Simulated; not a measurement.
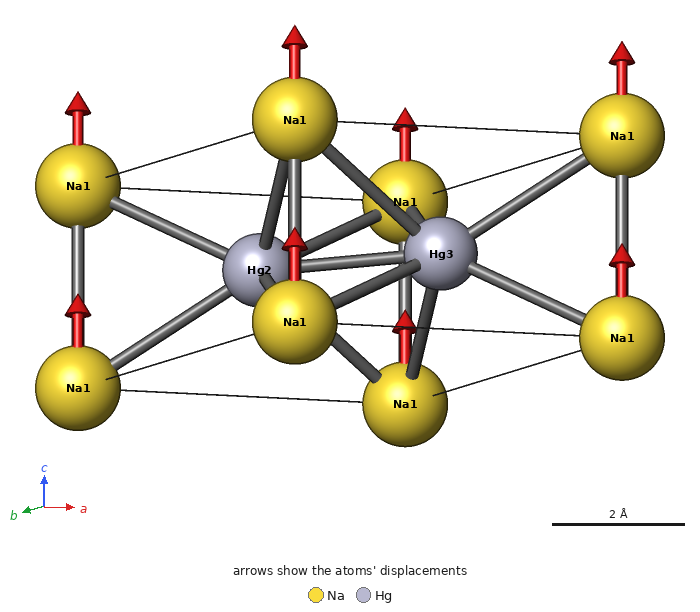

Normal modes of crystalline NaHg₂, space group P6/mmm (No. 191), at the zone centre. The optical levels lie at 30, 95 (×2), 104, 132 (×2) cm⁻¹. One mode is drawn. The red arrows give the relative displacements of the atoms. Style: ball-and-stick. Shown: the cell of the calculation, from a free direction.

Method: DFT PBEsol, scalar-relativistic, plane waves, PAW. Settings: plane-wave cutoff 420 eV; k-point mesh 12 × 12 × 14; occupations fermi dirac; smearing width 0.15 eV; no spin polarisation.

The frequencies depend somewhat on the k-mesh and the smearing.

### Which of these frequencies is the drawn mode's?

The level at 104 cm⁻¹. This is the A₂u mode, optical level 3 of 4, counted from below, infrared-active by symmetry. The Na sublattice moves against the Hg sublattice, along c; the kinetic energy is shared as Na 95 %, Hg 5 %. In this calculation the crystal has no gap, so free carriers would screen its infrared response.

A run of the PBEsol phonon calculation behind this took 5.1 min of wall time on one thread of Arm Neoverse V1, with a peak memory of 1.7 GiB. The host was shared, so the time is rough. The program was a development build.
